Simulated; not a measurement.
Si$_{5}$Ni$_{9}$O (slab)

```yaml
crystal:
  lattice:
    - [3.86846, 0.00000, 0.00000]
    - [-1.93423, 3.35019, 0.00000]
    - [0.00000, 0.00000, 28.83397]
  atoms:
    - { symbol: Si, position: [0.66667, 0.33333, 0.29479] }
    - { symbol: Ni, position: [0.33333, 0.66667, 0.29479] }
    - { symbol: Ni, position: [0.00000, 0.00000, 0.33742] }
    - { symbol: Si, position: [0.33333, 0.66667, 0.38005] }
    - { symbol: Ni, position: [0.66667, 0.33333, 0.38005] }
    - { symbol: Ni, position: [0.00000, 0.00000, 0.42269] }
    - { symbol: Si, position: [0.66564, 0.33282, 0.46567] }
    - { symbol: Ni, position: [0.33238, 0.66619, 0.46510] }
    - { symbol: Ni, position: [0.99795, 0.99898, 0.50819] }
    - { symbol: Si, position: [0.32176, 0.66088, 0.55224] }
    - { symbol: Ni, position: [0.65317, 0.32659, 0.55043] }
    - { symbol: Ni, position: [0.97227, 0.98614, 0.59376] }
    - { symbol: Si, position: [0.63321, 0.31661, 0.63525] }
    - { symbol: Ni, position: [0.32015, 0.66007, 0.63578] }
    - { symbol: O, position: [0.92250, 0.46125, 0.68027] }
```

Relaxed with some atoms held in place (force components of up to 1.2 eV/Å remain on those); computed without spin polarisation.

Computed with DFT PBEsol, scalar-relativistic, plane waves, PAW.

> Predict the valence pseudo-density and electron localisation function between the atoms.

Si–O (1.62 Å): the density is about 1.3 e/Å³ at the midpoint; the ELF peaks at about 0.85 between the atoms.
Ni–O (1.85 Å): ρ at the midpoint is about 0.86 e/Å³; the ELF peaks at about 0.80 in the valence shell of O, 0.6 Å from its nucleus, and is about 0.25 at the midpoint; no shared electron pair shows on this line.
Si–Ni (2.20 Å): ρ at the midpoint is about 0.58 e/Å³; the ELF peaks at about 0.75 in the valence shell of Si, 0.8 Å from its nucleus, and is about 0.55 at the midpoint.

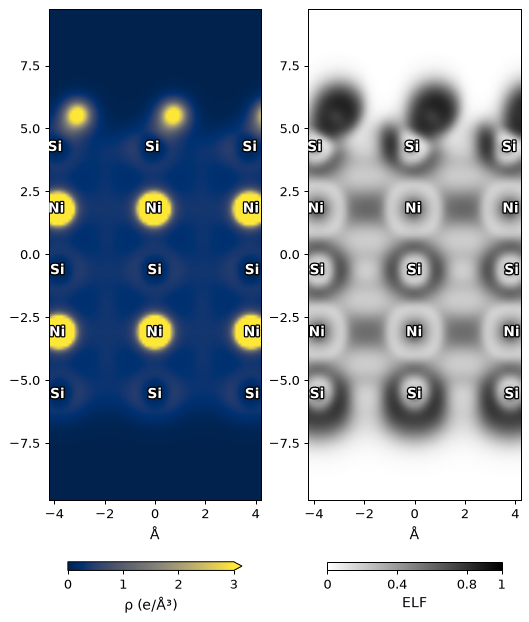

Computed valence pseudo-density and electron localisation function on the (11̄0) plane of the calculation cell, a cut from vacuum to vacuum, in this order. Atoms just off the plane (O, 0.4 Å away) can leave unmarked features too.

Core electrons are frozen (PAW), and the valence fields are smoothed inside the atomic spheres.

Run time: the PBEsol relaxation behind this (15 atoms in its input) took 5.5 min on 4 threads of AMD EPYC 7R43 (Zen 3), with a peak memory of 1.7 GiB. Command: `dft run input.yaml --threads 4 --pin off --max-ram 10240MiB --backend cpu --events-out ev --progress --plain --runs-dir out`. The host was shared, so the time is rough. The program was a development build.
